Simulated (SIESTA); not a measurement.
## Energy of PtRh along an even scaling of the cell

System: PtRh (R-3m, 2 atoms in the cell).
Method: Kohn-Sham DFT of a periodic cell, PBEsol, PseudoDojo 0.4 standard, converted to PSML, no spin polarisation (SIESTA 5.4.2).

The 7 runs differ only in the geometry, by an even scaling of the cell at fixed fractional positions. The structure derives from a Materials Project entry.

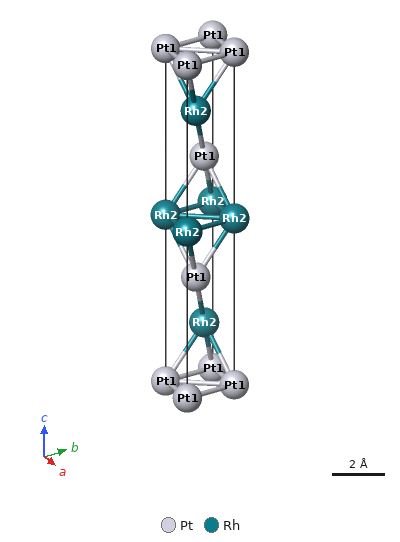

Figure 1. The structure of run 4 (ball-and-stick view of the cell 3 times as large as that of the calculation, set on its symmetry axes, seen slightly off an axis; atoms are numbered from 1 in the order of the input). An atom can appear more than once, as a periodic image.

## Input of run 4
```
SystemName                      PtRh
SystemLabel                     PtRh
NumberOfSpecies                 2
NumberOfAtoms                   2
%block ChemicalSpeciesLabel
  1  78 Pt
  2  45 Rh
%endblock ChemicalSpeciesLabel

LatticeConstant                 1.0 Ang
%block LatticeVectors
     1.3702606570     0.7911203592     4.4762400203
    -1.3702606570     0.7911203592     4.4762400203
     0.0000000000    -1.5822407183     4.4762400203
%endblock LatticeVectors
AtomicCoordinatesFormat         Fractional
%block AtomicCoordinatesAndAtomicSpecies
     0.0000000000     0.0000000000     0.0000000000  1  Pt
     0.5000000000     0.5000000000     0.5000000000  2  Rh
%endblock AtomicCoordinatesAndAtomicSpecies

%block kgrid.MonkhorstPack
   11   0   0  0.0
    0  11   0  0.0
    0   0  11  0.0
%endblock kgrid.MonkhorstPack
XC.Functional                   GGA
XC.Authors                      PBEsol
PAO.BasisSize                   DZP
PAO.EnergyShift                 0.003 Ry
Mesh.Cutoff                     800 Ry
OccupationFunction              FD
ElectronicTemperature           0.05 eV
MaxSCFIterations                120
SCF.MustConverge                false
SCF.Mixer.Method                Pulay
SCF.Mixer.Weight                0.25
SCF.Mixer.History               8
SCF.DM.Tolerance                5.0e-05
SCF.H.Tolerance                 1.0e-03 eV
WriteForces                     true
Charge.Mulliken                 end
%block PAO.Basis
  Pt 5
  n=5 0 2
    2.732 0.000
  n=6 0 2
    7.268 0.000
  n=5 1 2
    3.260 0.000
  n=6 1 1
    7.268
  n=5 2 2
    5.669 0.000
  Rh 5
  n=4 0 2
    2.902 0.000
  n=5 0 2
    8.361 0.000
  n=4 1 2
    3.313 0.000
  n=5 1 1
    8.361
  n=4 2 2
    5.613 0.000
%endblock PAO.Basis
```

Command:
```bash
siesta PtRh.fdf > PtRh.out 2>&1
```

Run 6 differs from it as follows:
```diff
-     1.3702606570     0.7911203592     4.4762400203
-    -1.3702606570     0.7911203592     4.4762400203
-     0.0000000000    -1.5822407183     4.4762400203
+     1.3882924703     0.8015310315     4.5351446703
+    -1.3882924703     0.8015310315     4.5351446703
+     0.0000000000    -1.6030620629     4.5351446703
```

## Results, with one run withheld

| run | volume per atom (Å³) | free energy per atom, from the lowest run given (meV) | pressure (GPa) |
| --- | --- | --- | --- |
| 1 | 13.684 | 43.23 | 18.86 |
| 2 | 13.975 | 16.17 | 11.12 |
| 3 | 14.266 | 2.25 | 4.34 |
| 4 | 14.557 | 0.00 | −1.77 |
| 5 | 14.848 | 8.26 | −7.18 |
| 6 | 15.140 | ? | ? |
| 7 | 15.431 | 51.12 | −16.01 |

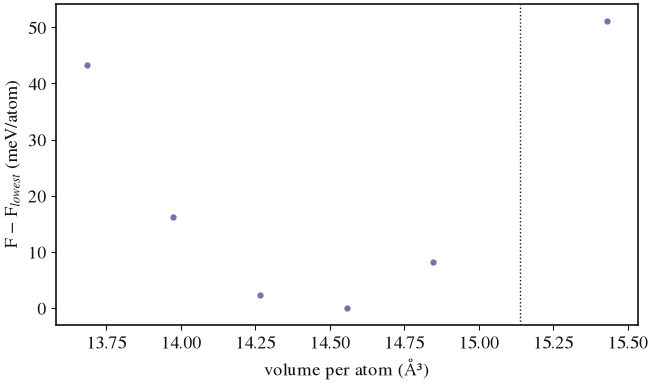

Figure 2. Free energy per atom of the runs given; the dotted line marks run 6.

Fit the runs given and predict run 6.

A cubic polynomial in V^(−2/3) (the Birch–Murnaghan form), fitted to the 6 runs given, misses them by at most 0.05 meV per atom. With x = V^(−2/3) − 0.16863 Å⁻², it reads F = −0.38407 + 455.5 x + 1.0547e+06 x² + 3.2194e+06 x³ (meV per atom). At run 6 it gives 25.63 meV per atom, and the run itself gives 25.68. The slope of the fit gives a pressure −dF/dV of −11.89 GPa there, and the run prints −11.88 GPa. The fit has its minimum at 14.469 Å³ per atom, where V d²F/dV² gives 294 GPa. Cell shape and fractional positions are held, so this is the stiffness under even scaling; the relaxed bulk modulus wasn't computed.

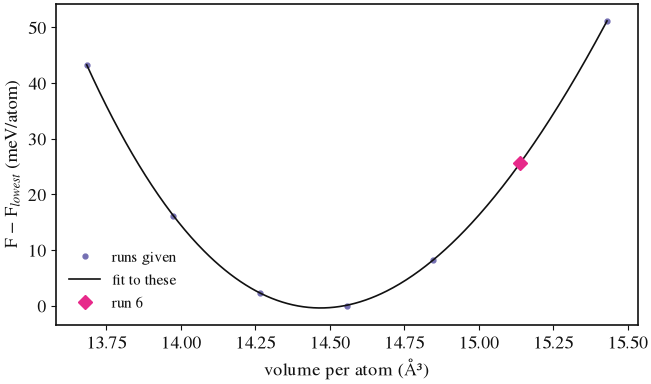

Figure 3. The fit and the withheld run.

## Some lines of the output (run 6)
```
[...]
outcell: Cell volume (Ang**3)        :     30.2792
stepf: Fermi-Dirac step function
siesta: Etot    =     -6735.005367
siesta: FreeEng =     -6735.034643
        iscf     Eharris(eV)        E_KS(eV)     FreeEng(eV)     dDmax    Ef(eV) dHmax(eV)
siesta: E_KS(eV) =            -6741.3276
siesta: E_KS - E_eggbox =     -6741.3276
siesta: Etot    =     -6741.327608
siesta: FreeEng =     -6741.364681
siesta:         Fermi =      -4.160587
siesta: Cell volume =         30.279152 Ang**3
    Orbital volume contribution        =           2.196129 eV
```

Notes: Points of doubt noted for this run: mulliken charges of long orbitals. Spin–orbit coupling is left out, which matters for Pt. With a small basis of atomic orbitals these values can differ much from converged plane-wave results.

Time and hardware: 7 timed runs behind this (PBEsol single point; inputs of 2 atoms) took 2.5 to 3.2 min of wall time each (median 2.9 min), on one thread of Intel Xeon 6975P-C (Granite Rapids). The hosts were shared with other jobs.
